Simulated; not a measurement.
Start from this file.

Space group Pnma (No. 62). a = 11.194 Å, b = 3.880 Å, c = 4.534 Å, α = 90.00°, β = 90.00°, γ = 90.00°
```json
{"atom": "Ge", "site": "4c", "symmetry": ".m.", "x": "0.1267", "y": "0.2500", "z": "0.1207"}
{"atom": "Se", "site": "4c", "symmetry": ".m.", "x": "0.8526", "y": "0.2500", "z": "0.4993"}
```

Q: What does this file describe?

A: Its composition is GeSe. Its lattice is primitive orthorhombic, its space group Pnma (No. 62). The cell has 8 atoms, namely 4 Ge, 4 Se. About every Ge there are three Se in a trigonal pyramidal arrangement at 2.59 to 2.60 Å. The coordination shell of Se holds three Ge in a trigonal pyramidal arrangement at 2.59 to 2.60 Å. The contacts within bonding distance build GeSe layers parallel to (100).

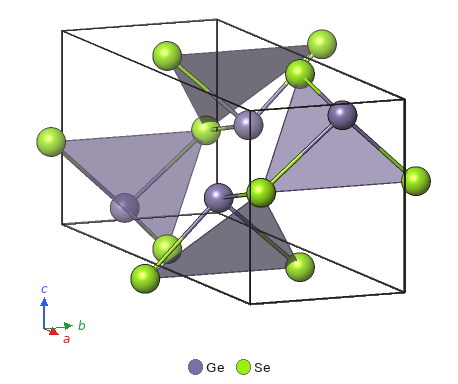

The figure gives a polyhedral picture of the atoms, viewed slightly off an axis. Lines trace the edges of the conventional unit cell. A few atoms beyond the faces are included.

The model was built from a structure listed in the Materials Project. Earlier steps of the study may have refined or changed the cell and positions. It went into a calculation with the program.

Cost: a run of the calculation behind this (8 atoms in its input) took 74 s of wall time on 4 threads of Arm Neoverse V1, with a peak memory of 0.98 GiB. Command: `dft run input.yaml --threads 4 --pin off --max-ram 10240MiB --backend cpu --events-out ev --progress --plain --runs-dir out`. The host was shared, and the program was a development build.
